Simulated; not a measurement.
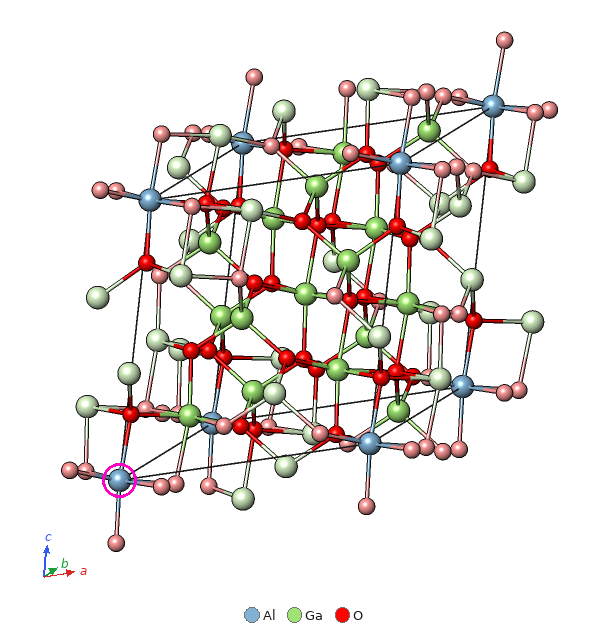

Shown here is a ball-and-stick view of the crystal, taken slightly off an axis. The lines enclose the simulation cell; boundary atoms appear with their images. Atoms of adjacent cells appear where they bond to atoms in the box, in fainter colours.

Size of the cell: a = 7.64 Å, b = 7.76 Å, c = 8.52 Å, α = 72.52°, β = 75.43°, γ = 67.19°.

The composition is AlGa15O24.

Question: Describe the bonded network.

Answer: The bonds build a three-dimensional framework.

Question: Identify the circled atom and its coordination.

Answer: It is the only aluminium atom in the cell, bonded to six O in a distorted octahedral arrangement at about 1.9 to 2.0 Å.

The structure was taken from a structure listed in the Materials Project, repeated into a supercell with a point defect put in. The atoms were relaxed in a fixed cell with the program, DFT PBE, scalar-relativistic, plane waves, PAW.

The PBE relaxation behind this (40 atoms in its input) took 68 s of wall time on 8 threads of Arm Neoverse V1, with a peak memory of 2 GiB. The host was shared with other jobs. The program was a development build.
